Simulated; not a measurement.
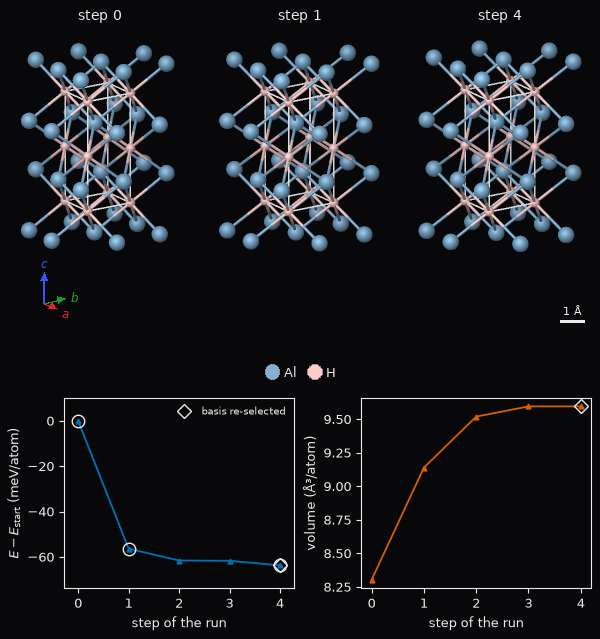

Frames of a relaxation of crystalline AlH (set up in P6_3/mmc) (coarse preliminary run), marked on the history of the run. A ball-and-stick model of the cell of the calculation, seen slightly off an axis.

Case: 2 H put on empty site 1 of 1 host cells, relaxed.

Method: DFT PBE, scalar-relativistic, plane waves, PAW.

The input:
```yaml
crystal:
  lattice:
    - [2.8401536752, 0.0, 0.0]
    - [-1.4200768376, 2.4596452334, 0.0]
    - [0.0, 0.0, 4.7543579465]
  atoms:
    - { symbol: Al, position: [0.6666666667, 0.3333333333, 0.75] }
    - { symbol: Al, position: [0.3333333333, 0.6666666667, 0.25] }
    - { symbol: H, position: [0.0, 0.0, 0.0] }
    - { symbol: H, position: [0.0, 0.0, 0.5] }
basis:
  ecutwfc: 420
kpoints:
  mp_grid: { grid: [6, 6, 4] }
hamiltonian:
  xc: pbe
scf:
  occupations: { method: gaussian, width: 0.1 }
output:
  forces: true
  stress: true
  eigenvalues: true
relax:
  adjacent_minimum: "off"
  f_tol: 0.0325
  max_steps: 70
  cell: { stress_tol: 0.24 }
```

Command:
```bash
dft run input.yaml --threads 2 --pin off --max-ram 5120MiB --backend cpu --events-out ev --progress --plain --runs-dir out
```

> What happens along the run?

The atoms keep their places relative to the cell (all moves are under 0.005 Å). The drawn cell changes as follows: a = b 2.840 → 3.032 Å (+6.8 %), c 4.754 → 4.820 Å (+1.4 %); the volume changes by +15.6 %. Some distances before and after: Al1–H3 2.025 → 2.125 Å. The space group stays P6_3/mmc (No. 194). Over 3 accepted moves (4 points after the start) the energy falls by 63.7 meV per atom. All forces vanish by symmetry, so only the cell relaxes. The pressure goes from 14.84 to 0.20 GPa. At 1 point the geometry stayed and the basis and grid were re-selected for the new cell (energy shift of 2.0 meV per atom at most each time). Cost: 2.2 s on 2 threads of Intel(R) Xeon(R) Platinum 8375C CPU @ 2.90GHz (Ice Lake), with other jobs on the host, peak memory 0.37 GiB. Energy changes below include the shifts from bases selected anew. From step 0 to 1: volume +10.1 %, energy −56.4 meV per atom. From step 1 to 4: volume +5.0 %, energy −7.4 meV per atom.

```
step  E − E(0), meV/atom  pressure, GPa  volume, Å³/atom                      note
   0                0.00          14.84            8.303                          
   1              -56.36           4.16            9.139                          
   2              -61.58           0.66            9.520                          
   3              -61.70           0.05            9.596                          
   4              -63.72           0.20            9.596  same geometry, new basis
```
